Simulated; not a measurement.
# CuPd (R-3m): further runs

Runs on CuPd. Level: PBEsol. Tasks: single point, equation of state.

Everything below comes from runs of the program. Logs are shortened: lines on timing, memory, paths and dates and some standing lists are left out, and cuts for length are marked.

## (1) Starting point

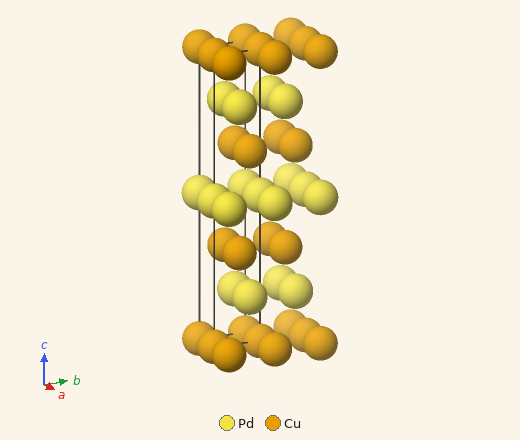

The structure, seen slightly off an axis (palladium yellow, copper amber).

The cell comes from a database or a generator and needn't be the stable form of this composition.

## (2) Single point, PBEsol, 12.60 Å³/atom (volume scaled by 0.94)

input.yaml

```yaml
crystal:
  lattice:
    - [1.3269244229, 0.7661001727, 4.132829516]
    - [-1.3269244229, 0.7661001727, 4.132829516]
    - [0.0, -1.5322003455, 4.132829516]
  atoms:
    - { symbol: Pd, position: [0.5, 0.5, 0.5] }
    - { symbol: Cu, position: [0.0, 0.0, 0.0] }
kpoints:
  mp_grid: { grid: [11, 11, 11] }
scf:
  occupations: { method: fermi_dirac, width: 0.05 }
hamiltonian:
  xc: pbesol
  pseudopotentials: { kind: all_electron, lapw: { basis_error: 0.001 } }
output:
  forces: true
  stress: true
  eigenvalues: true
```

Potentials or basis: all-electron LAPW, scalar-relativistic.

Run with:

```
> dft run input.yaml --threads 1 --pin off --max-ram 3072MiB --backend cpu --events-out ev --progress --plain --runs-dir out
```

What it wrote:

```text
Warning: RAYON_NUM_THREADS=1 ignored (pool sized by the plan → 1); use --threads N
LAPW: plane waves up to 8.875 Å⁻¹, error target 1.0e-3 eV per atom; small_component_spin mean_spin; Cu in spheres of 1.268 Å, 19 of its electrons in bands, Dirac shells []; Pd in spheres of 1.304 Å, 28 of its electrons in bands, Dirac shells [] (how accurate: hamiltonian.pseudopotentials.lapw.basis_error, Limitations)
Engine: dft, x86_64-unknown-linux-gnu
Pseudopotentials: kind: all_electron
Pseudopotential: Pd, LAPW, valence charge 28, lapw/all_electron/scalar/gaussian/Pd, Koelling and Harmon's equation, gaussian nucleus
Pseudopotential: Cu, LAPW, valence charge 19, lapw/all_electron/scalar/gaussian/Cu, Koelling and Harmon's equation, gaussian nucleus
Functional definition: PBEsol
  exchange = pbesol_x
  correlation = pbesol_c
Crystal: 2 atoms, lattice volume = 25.208 Å³
Basis set: ecut = 300.11563991669163 eV, 299 PW (Γ), FFT grids on a1−a3, a2−a3, a3, exchange–correlation at level 2
Bands: 29, of which v1, the nominal top of the filled ones, is band 24 counted from 1 (23 counted from 0)
Symmetry: 12 space group operations
Space group: R-3m (ITA 166), of the structure as read, at distance tolerance 2.9e-5 Å
k-points: 146 of 1331
Non-local potential: Pd, projectors of the file, none
Non-local potential: Cu, projectors of the file, none
Initial density: superposition of atomic densities (chi_scale 0.1, normalization cell, long waves kept (reshape's long-wave potential 0.00 eV rms))
Initial wavefunctions: plane waves of lowest kinetic energy (no species holds an atomic orbital)
Functional: x = pbesol(κ = 0.804, μ = 0.12345679012345678), c = pbesol(β = 0.046)
iter 1 solved again at ethr=4.52e-3 eV; its pass at ethr=1.00e-1 eV (dr2=2.12e0 eV) is discarded
SCF iter   1: F=—  HF=-182240.723581 eV  |F-HF|=—  |Δ(HF+E_count)|=         —  Δρ=7.44e-2  dr2=2.13e0  ethr=4.52e-3  ⟨swp⟩=2.0  Hψ=27779  notcnv=0
preconditioner: auto → Kerker (q_TF=auto, 3.027 Å⁻¹)  [metal: Δε(μ)=0.018 eV  Ē_g=11.815 eV  σ=0.050 eV  W_gap=0.09  n_scr=14 (ndim 8)  ℏωp=33.9 eV  f_vac=0.000  D(μ)=1.48/eV (n_scr^D=16)]
iter 2 solved again at ethr=1.31e-4 eV; its pass at ethr=4.52e-3 eV (dr2=6.15e-2 eV) is discarded
SCF iter   2: F=—  HF=-182239.414209 eV  |F-HF|=—  |Δ(HF+E_count)|=    1.31e0  Δρ=1.41e-2  dr2=6.16e-2  ethr=1.31e-4  ⟨swp⟩=2.0  Hψ=21274  notcnv=0
SCF iter   3: F=—  HF=-182238.590951 eV  |F-HF|=—  |Δ(HF+E_count)|=   8.23e-1  Δρ=1.59e-2  dr2=7.54e-2  ethr=1.31e-4  ⟨swp⟩=3.0  Hψ=13551  notcnv=0
SCF iter   4: F=—  HF=-182238.620561 eV  |F-HF|=—  |Δ(HF+E_count)|=         —  Δρ=1.70e-2  dr2=1.89e-1  ethr=1.31e-4  ⟨swp⟩=2.0  Hψ=11880  notcnv=0
the basis was enlarged: its passes take 356.0 KiB over the memory plan, 1 of 1 planned eigensolver slots
SCF iter   5: F=—  HF=-182238.550350 eV  |F-HF|=—  |Δ(HF+E_count)|=   7.02e-2  Δρ=5.53e-3  dr2=1.74e-2  ethr=1.31e-4  ⟨swp⟩=2.0  Hψ=11905  notcnv=0
SCF iter   6: F=—  HF=-182238.550243 eV  |F-HF|=—  |Δ(HF+E_count)|=   1.07e-4  Δρ=2.50e-3  dr2=4.91e-3  ethr=3.71e-5  ⟨swp⟩=2.0  Hψ=12138  notcnv=0
SCF iter   7: F=—  HF=-182238.548032 eV  |F-HF|=—  |Δ(HF+E_count)|=   2.21e-3  Δρ=7.38e-4  dr2=8.60e-5  ethr=1.05e-5  ⟨swp⟩=2.0  Hψ=12029  notcnv=0
SCF iter   8: F=—  HF=-182238.547951 eV  |F-HF|=—  |Δ(HF+E_count)|=   8.15e-5  Δρ=2.71e-4  dr2=4.79e-5  ethr=1.83e-7  ⟨swp⟩=2.0  Hψ=12027  notcnv=0
SCF iter   9: F=—  HF=-182238.547940 eV  |F-HF|=—  |Δ(HF+E_count)|=   1.09e-5  Δρ=7.87e-5  dr2=3.85e-6  ethr=1.02e-7  ⟨swp⟩=2.0  Hψ=12027  notcnv=0
SCF iter  10: F=—  HF=-182238.547939 eV  |F-HF|=—  |Δ(HF+E_count)|=   7.37e-7  Δρ=2.19e-5  dr2=1.45e-7  ethr=8.19e-9  ⟨swp⟩=2.0  Hψ=12027  notcnv=0
SCF iter  11: F=—  HF=-182238.547939 eV  |F-HF|=—  |Δ(HF+E_count)|=   5.22e-8  Δρ=9.34e-6  dr2=2.80e-8  ethr=3.08e-10  ⟨swp⟩=2.0  Hψ=12027  notcnv=0
SCF iter  12: F=-182238.547939 eV  HF=-182238.547939 eV  |F-HF|=1.24e-8  |Δ(HF+E_count)|=   2.22e-8  Δρ=2.28e-6  dr2=1.38e-9  ethr=5.95e-11  ⟨swp⟩=2.0  Hψ=12027  notcnv=0
SCF 1 converged in 12 iterations: F = -182238.547939 eV  dr2 = 1.38e-9
SCF converged after 12 iterations
Free energy (F): -182238.547939 eV
Harris-Foulkes:  -182238.547939 eV  (|F-HF|=1.24e-8)
Internal energy: -182238.542419 eV  (E = F + TS)
E sigma→0 (E₀):  -182238.545179 eV
Entropy (-TS):   -0.005520 eV (-2.760 meV/atom)
Fermi energy:    20.392487 eV
--- Per-component energies (eV) ---
  E_band       = -3453.893307
  E_kinetic    = 188986.292424
  E_xc         = -5660.328712
  E_electrostatic = -365564.506132  (all electrons and nuclei)
  E_smearing   = -0.005520  (= −TS)
  E_closure    = 0.000000  (closes the sum)
  E_atoms      = -182229.607671  (free atoms, spherical and without spin; not in F)
  Σ components = -182238.547939   (vs F -182238.547939, Δ=0.00e0)
  Basis errors (estimates in eV, not in F): energy 2.4e-4 per atom: plane waves 2.0e-4 (1.1e-4 summed), levels above the bands 1.4e-104, relativity 1.6e-8, radial functions 3.1e-5, core shells 2.9e-7; eigenvalues (radial functions only) 3.3e-6; not estimated: angular momenta, meshes, grids; target (lapw.basis_error) 1.0e-3; muffin-tin radii Cu 1.268 Å, Pd 1.304 Å
--- Forces (eV/Å), atoms counted from 1 ---
  atom   1  Pd     0.00000000     0.00000000    -0.00000000
  atom   2  Cu     0.00000000    -0.00000000     0.00000000
  max |Σ_I F_I| component: 2.63e-30 eV/Å
--- Stress (GPa, compression-positive) ---
        7.453907       0.000000       0.000000
       -0.000000       7.453907      -0.000000
       -0.000000      -0.000000       9.116879
  P = ⅓ Tr σ = 8.0082 GPa (80.082 kbar)
--- Band table (eV; the first three rows and the last of 146) ---
  k-point 0: bands = ["-304.2108", "-304.2108", "-304.1798", "-304.1723", "-304.1723", "-91.3497", "-63.8968", "-48.9148", "-48.8418", "-48.8418", "-29.6061", "-29.4317", "-29.4317", "11.8432", "14.8297", "17.1032", "17.1032", "17.6536", "17.6536", "17.8824", "18.7876", "18.7876", "19.9799", "19.9799", "20.8693", "27.3439", "37.5880", "40.2973", "40.5813"]
  k-point 1: bands = ["-304.2108", "-304.2108", "-304.1798", "-304.1723", "-304.1723", "-91.3493", "-63.8920", "-48.9142", "-48.8460", "-48.8429", "-29.6012", "-29.4696", "-29.4409", "12.1178", "15.0318", "16.9749", "17.2680", "17.5289", "17.7207", "17.9352", "18.6974", "18.8236", "19.0448", "19.9093", "22.0577", "27.4404", "37.5085", "38.8294", "39.9887"]
  k-point 2: bands = ["-304.2108", "-304.2108", "-304.1798", "-304.1723", "-304.1723", "-91.3481", "-63.8792", "-48.9128", "-48.8574", "-48.8458", "-29.5879", "-29.5705", "-29.4652", "12.8943", "15.5196", "16.7156", "17.1279", "17.6499", "17.9503", "18.0376", "18.1478", "18.6010", "18.9671", "19.7190", "23.6316", "27.8458", "34.5765", "38.2614", "38.8132"]
  k-point 145: bands = ["-304.2108", "-304.2108", "-304.1798", "-304.1723", "-304.1723", "-91.3492", "-63.8921", "-48.9135", "-48.8460", "-48.8429", "-29.6046", "-29.4696", "-29.4410", "14.0958", "14.3422", "16.9383", "17.1100", "17.6108", "17.7218", "18.0241", "18.1095", "18.5009", "18.6716", "19.3275", "19.5714", "34.5407", "37.0094", "37.9501", "39.5139"]
```

It took 63 s on 1 thread of Intel Xeon at 2.70GHz, shared host; peak memory 0.64 GiB.

Results:

```
Free energy            : -182238.5479 eV
Pressure               : 8.0 GPa
Band gap on the k mesh : none (metal or under the smearing width)
```

## (3) Single point, PBEsol, 12.87 Å³/atom (volume scaled by 0.96)

Changes to input.yaml since step 2:

```diff
@@ -2,5 +2,5 @@
   lattice:
-    - [1.3269244229, 0.7661001727, 4.132829516]
-    - [-1.3269244229, 0.7661001727, 4.132829516]
-    - [0.0, -1.5322003455, 4.132829516]
+    - [1.336269269, 0.7714954221, 4.1619349081]
+    - [-1.336269269, 0.7714954221, 4.1619349081]
+    - [0.0, -1.5429908443, 4.1619349081]
   atoms:
```

Potentials or basis: all-electron LAPW, scalar-relativistic.

Run with:

```
> dft run input.yaml --threads 1 --pin off --max-ram 3072MiB --backend cpu --events-out ev --progress --plain --runs-dir out
```

Wall time 63 s (1 thread of Intel Xeon at 2.70GHz, shared host); peak memory 0.64 GiB.

It converged, with:

```
Free energy            : -182238.5670 eV
Pressure               : 3.5 GPa
Band gap on the k mesh : none (metal or under the smearing width)
```

## (4) Single point, PBEsol, 13.14 Å³/atom (volume scaled by 0.98)

Changes to input.yaml since step 3:

```diff
@@ -2,5 +2,5 @@
   lattice:
-    - [1.336269269, 0.7714954221, 4.1619349081]
-    - [-1.336269269, 0.7714954221, 4.1619349081]
-    - [0.0, -1.5429908443, 4.1619349081]
+    - [1.3454852103, 0.7768162483, 4.1906388145]
+    - [-1.3454852103, 0.7768162483, 4.1906388145]
+    - [0.0, -1.5536324968, 4.1906388145]
   atoms:
```

Run with:

```
> dft run input.yaml --threads 1 --pin off --max-ram 3072MiB --backend cpu --events-out ev --progress --plain --runs-dir out
```

Run time: 55 s. Hardware: 1 thread of Intel Xeon at 2.70GHz, shared host; peak memory 0.64 GiB.

The run converged. Its results:

* Free energy: -182238.5718 eV
* Pressure: -0.5 GPa
* Band gap on the k mesh: none (metal or under the smearing width)

## (5) Single point, PBEsol, 13.41 Å³/atom

Changes to input.yaml since step 4:

```diff
@@ -2,5 +2,5 @@
   lattice:
-    - [1.3454852103, 0.7768162483, 4.1906388145]
-    - [-1.3454852103, 0.7768162483, 4.1906388145]
-    - [0.0, -1.5536324968, 4.1906388145]
+    - [1.3545766024, 0.782065166, 4.2189548006]
+    - [-1.3545766024, 0.782065166, 4.2189548006]
+    - [0.0, -1.5641303321, 4.2189548006]
   atoms:
```

Run with:

```
> dft run input.yaml --threads 1 --pin off --max-ram 3072MiB --backend cpu --events-out ev --progress --plain --runs-dir out
```

Run time: 56 s. Hardware: 1 thread of Intel Xeon at 2.70GHz, shared host; peak memory 0.64 GiB.

Results (log left out):

* Free energy: -182238.5641 eV
* Pressure: -4.0 GPa
* Band gap on the k mesh: none (metal or under the smearing width)

## (6) Single point, PBEsol, 13.68 Å³/atom (volume scaled by 1.02)

Changes to input.yaml since step 5:

```diff
@@ -2,5 +2,5 @@
   lattice:
-    - [1.3545766024, 0.782065166, 4.2189548006]
-    - [-1.3545766024, 0.782065166, 4.2189548006]
-    - [0.0, -1.5641303321, 4.2189548006]
+    - [1.3635475698, 0.7872445565, 4.2468957129]
+    - [-1.3635475698, 0.7872445565, 4.2468957129]
+    - [0.0, -1.574489113, 4.2468957129]
   atoms:
```

Potentials or basis: all-electron LAPW, scalar-relativistic.

Run with:

```
> dft run input.yaml --threads 1 --pin off --max-ram 3072MiB --backend cpu --events-out ev --progress --plain --runs-dir out
```

Wall time 61 s (1 thread of Intel Xeon at 2.70GHz, shared host); peak memory 0.64 GiB.

The run converged. Its results:

| Quantity | Value |
| --- | --- |
| Free energy | -182238.5453 eV |
| Pressure | -7.1 GPa |
| Band gap on the k mesh | none (metal or under the smearing width) |

## (7) Single point, PBEsol, 13.94 Å³/atom (volume scaled by 1.04)

Changes to input.yaml since step 6:

```diff
@@ -2,5 +2,5 @@
   lattice:
-    - [1.3635475698, 0.7872445565, 4.2468957129]
-    - [-1.3635475698, 0.7872445565, 4.2468957129]
-    - [0.0, -1.574489113, 4.2468957129]
+    - [1.3724020229, 0.7923566773, 4.2744737305]
+    - [-1.3724020229, 0.7923566773, 4.2744737305]
+    - [0.0, -1.5847133548, 4.2744737305]
   atoms:
```

Run with:

```
> dft run input.yaml --threads 1 --pin off --max-ram 3072MiB --backend cpu --events-out ev --progress --plain --runs-dir out
```

It took 49 s on 1 thread of Intel Xeon at 2.70GHz, shared host; peak memory 0.63 GiB.

The run converged. Its results:

```
Free energy            : -182238.5168 eV
Pressure               : -9.8 GPa
Band gap on the k mesh : none (metal or under the smearing width)
```

## (8) Single point, PBEsol, 14.21 Å³/atom (volume scaled by 1.06)

Changes to input.yaml since step 7:

```diff
@@ -2,5 +2,5 @@
   lattice:
-    - [1.3724020229, 0.7923566773, 4.2744737305]
-    - [-1.3724020229, 0.7923566773, 4.2744737305]
-    - [0.0, -1.5847133548, 4.2744737305]
+    - [1.3811436728, 0.7974036712, 4.3017004119]
+    - [-1.3811436728, 0.7974036712, 4.3017004119]
+    - [0.0, -1.5948073425, 4.3017004119]
   atoms:
```

Run with:

```
> dft run input.yaml --threads 1 --pin off --max-ram 3072MiB --backend cpu --events-out ev --progress --plain --runs-dir out
```

It took 59 s on 1 thread of Intel Xeon at 2.70GHz, shared host; peak memory 0.63 GiB.

Results (log left out):

```
Free energy            : -182238.4798 eV
Pressure               : -12.2 GPa
Band gap on the k mesh : none (metal or under the smearing width)
```

## (9) Equation of state, PBEsol

Potentials or basis: all-electron LAPW, scalar-relativistic.

No new run: the results of the series are fitted here.

Results:

* Equilibrium volume: 13.10 Å³/atom
* Bulk modulus at fixed shape and positions: 186 GPa
* Pressure derivative of the bulk modulus: 5.3

Energy against volume, from the lowest point:
```csv
volume (Å³/atom),energy (meV/atom)
12.604,11.93
12.872,2.41
13.140,0.00
13.408,3.87
13.676,13.26
13.945,27.50
14.213,46.00
```

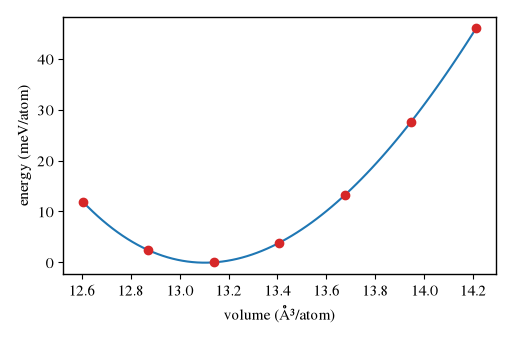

Energy against volume with the fitted curve.

Caveat: the cell was scaled at fixed shape and fractional positions, which overstates the stiffness of a crystal with free parameters, most of all of layers and chains.
